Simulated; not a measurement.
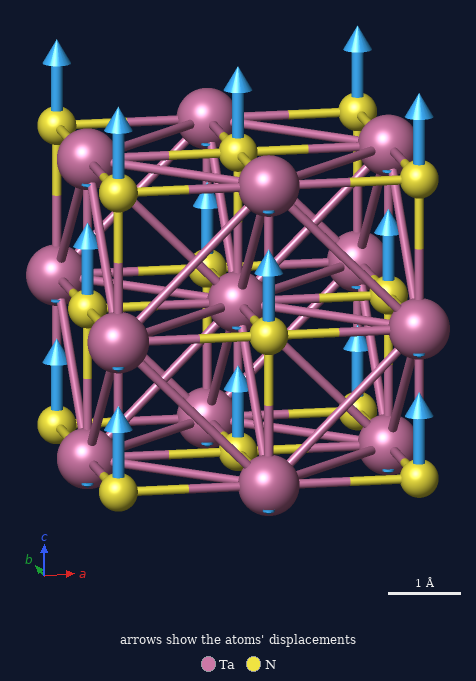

The lowest optical mode of a crystal of TaN relaxed at 30 GPa, space group Fm-3m (No. 225), at the zone centre. Displacements are drawn as blue arrows; their common scale and sign are arbitrary. A ball-and-stick model of the conventional cell (4 times the calculation's cell), seen slightly off an axis. Lengths and directions refer to the drawn axes.

The calculation used an electronic-structure code, DFT PBE, scalar-relativistic, plane waves, PAW. (plane-wave cutoff 420 eV; k-point mesh 16 × 16 × 16; occupations fermi dirac; smearing width 0.15 eV; target pressure 30 GPa; no spin polarisation)

The frequencies depend somewhat on the k-mesh and the smearing.

Is the structure stable against all modes at this point?

Answer. Yes: this softest mode has a real frequency, and so have all others here. That speaks for this wave vector alone: the rest of the zone isn't judged here. This is the T₁u mode (triply degenerate; one member of the set is drawn) at 480 cm⁻¹, the only optical level, infrared-active by symmetry. The N sublattice moves against the Ta sublattice, along c; it stretches short N–Ta bonds (2.15 Å); the kinetic energy is shared as N 93 %, Ta 7 %. In this calculation the crystal has no gap, so free carriers would screen its infrared response.

The PBE phonon run behind this took 29 s on one thread of Arm Neoverse V2, with a peak memory of 0.56 GiB. The command was `dft run input.yaml --threads 1 --pin off --max-ram 3072MiB --backend cpu --events-out ev --progress --plain --runs-dir out`. The host was shared, and the program was a development build.
